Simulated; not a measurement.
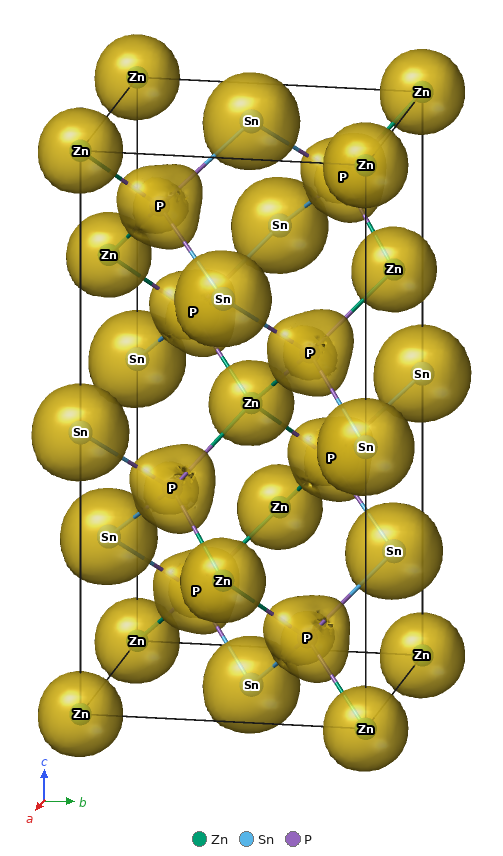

Figure. ZnSnP$_{2}$. Isosurface of the valence charge density (pseudo) at 0.6 e/Å³ (yellow), seen slightly off an axis. Sticks mark near contacts.

Space group I-42d; a cell that goes back to a database of computed crystals (as listed there, or changed since), not necessarily the ambient phase.

Theory: DFT PBE, scalar-relativistic, plane waves, PAW.

Which contacts does the surface bridge?

At this value the density breaks into separate islands; it holds about 60 % of the electrons treated as valence (semicore included). It bridges none of the near contacts. It is pinched off along the shortest Zn–P (2.40 Å) and Sn–P (2.55 Å) contacts. On the grid the lowest density along these lines, outside the cores, is 0.44 e/Å³ (Zn–P, 2.40 Å) and 0.49 e/Å³ (Sn–P, 2.55 Å).

Does the calculation give a band gap?

It is gapped, with a Kohn–Sham gap of 0.68 eV on the k-point mesh (the band edges may lie off the mesh, which would make the gap smaller).

Timing: a run of the PBE cell relaxation behind this (8 atoms in its input) took 77 s on 4 threads of Arm Neoverse V1, with a peak memory of 0.77 GiB. The host was shared with other jobs. The program was a development build.
